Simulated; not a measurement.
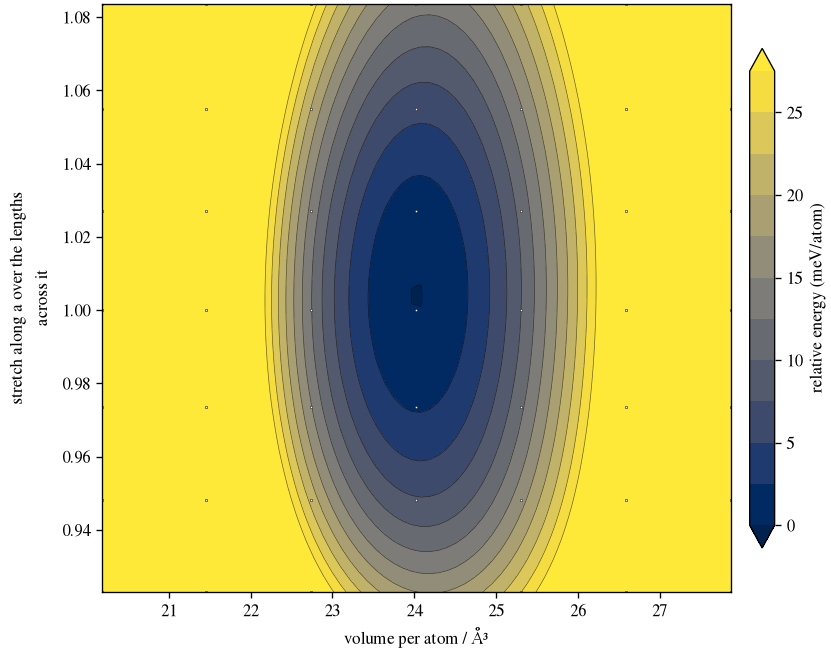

GaSb (Immm, No. 71; 2 atoms in the cell). The energy is mapped over volume and the cell's shape. Coordinates scanned: (1) volume per atom; (2) stretch along a over the lengths across it, relative to the relaxed cell. Nothing is relaxed (symmetry fixes all fractional coordinates). Grid: 7 × 7 points. Points are written as (first, second). Energies: meV/atom, counted from the lowest grid point. All numbers below come from DFT PBE, scalar-relativistic, plane waves, PAW. Settings: cutoff 420 eV, k-mesh 18×18×18, gaussian smearing 0.15 eV, no spin polarisation.

Drawn: filled contours, dots at the grid points, one colour for all values above the top of the scale. Between grid points the surface is interpolated.

> Where is the minimum, and how stiff is the well along each coordinate?

The interpolated minimum is at volume per atom ≈ 24.02 Å³, the second coordinate ≈ 1.004. The curvatures there are about 0.027 eV/(Å³)² and 10 eV, with a cross term of about −0.01 eV/Å³ (per cell of 2 atoms). Round the minimum the two coordinates are nearly uncoupled.

PAW datasets: the set soft_1.

Time and hardware: a run of the calculation behind this (2 atoms in its input) took 12 min on 2 threads of Intel Xeon Platinum 8488C (Sapphire Rapids). The command was `dft run input.yaml --threads 2 --pin off --max-ram 4096MiB --backend cpu --events-out ev --progress --plain --runs-dir out`. The host was shared, so the time is rough. The program was a development build.
